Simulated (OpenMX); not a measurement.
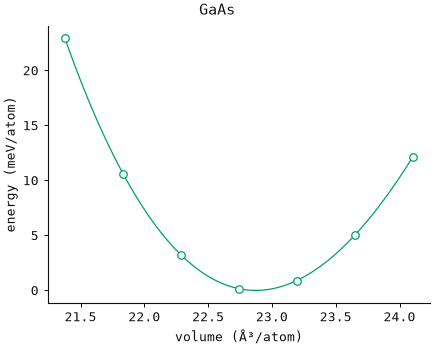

The plot gives the computed energy against volume for GaAs, space group P6_3mc (No. 186).

Cell as given: a = 3.994 Å, b = 3.994 Å, c = 6.586 Å, α = 90.00°, β = 90.00°, γ = 120.00°; 4 atoms.

Calculation (OpenMX 3.8.5): DFT in numerical atomic orbitals with pseudopotentials, no spin polarisation; energies at scaled volumes of the given cell, shape and fractions fixed, counted from the fit's minimum, third-order Birch-Murnaghan fit. Level: LDA.

k mesh 9×9×5; occupations Fermi–Dirac; smearing width 0.05 eV; potentials OpenMX 2013 LDA set; program settings basis standard, basis files As As7.0-s3p2d2, basis files Ga Ga7.0-s3p2d2, grid cutoff 6802.85 eV, grid points 48-48-90.

Tabulate the plotted points.

| volume (Å³/atom) | energy (meV/atom) |
| --- | --- |
| 21.38 | 22.92 |
| 21.83 | 10.62 |
| 22.29 | 3.24 |
| 22.74 | 0.16 |
| 23.20 | 0.88 |
| 23.65 | 5.07 |
| 24.11 | 12.17 |

Note: few d functions beyond semicore; the atomic fractions, and in a volume scan the shape, are frozen while scaling, which makes layered, chain and framework solids too stiff.

Run times: 7 of the runs behind this (LDA single point; inputs of 4 atoms) took 2.3 to 2.7 min of wall time each (median 2.5 min), on one thread of Arm Neoverse V2. Launch command: `openmx GaAs.dat -nt 1 > GaAs.std`. The hosts were shared, so the times are rough.
